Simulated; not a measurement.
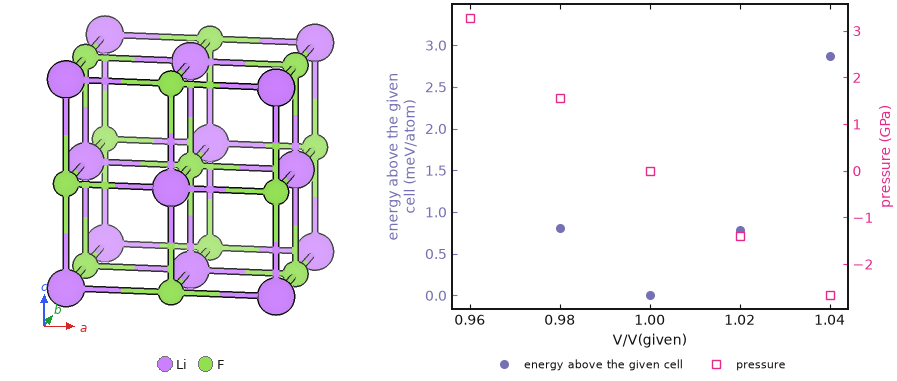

**Figure.** Energy above the given cell and pressure against V/V(given) for LiF, space group Fm-3m (No. 225). The conventional cell is drawn beside the plot.

V(given) is 8.19 Å³/atom.

The energy above the given cell is 3.33 meV/atom at V/V(given) 0.96 and 2.87 meV/atom at 1.04; the lowest computed point is at V/V(given) 1.00 (0.00 meV/atom), and no other minimum shows. The pressure falls from 3.28 GPa at V/V(given) 0.96 to −2.67 GPa at 1.04, and changes sign near 1.00. The bulk modulus is 75.3 GPa. The bulk modulus pressure slope is 5.36. The gap on the k mesh is 8.87 eV.

Computed with an electronic-structure code: plane-wave density functional theory, PAW datasets, Gaussian smearing 0.05 eV: equation of state, the given zero-pressure cell scaled in volume with shape and atoms relaxed (as far as symmetry leaves them free). Level: rPW86-PBE with rVV10, no spin polarisation. The state reached is without moments.

```json
{"setting": "exact exchange fraction", "value": "0"}
{"setting": "fraction rule", "value": "fixed"}
{"setting": "exchange screening", "value": "0 1/Å"}
{"setting": "wave cutoff", "value": "420 eV"}
{"setting": "k mesh", "value": "10×10×10"}
```

Cell as given: a = 2.850 Å, b = 2.850 Å, c = 2.850 Å, α = 60.00°, β = 60.00°, γ = 60.00°; 2 atoms.

Cost: 5 of the runs behind this (inputs of 2 atoms) took 0.43 to 0.45 s of wall time each (median 0.43 s), on 4 threads of Arm Neoverse V1. Launch command: `dft run input.yaml --threads 4 --pin off --max-ram 8192MiB --backend cpu --events-out ev --progress --plain --runs-dir out`. The hosts were shared, so the times are rough. The program was a development build.
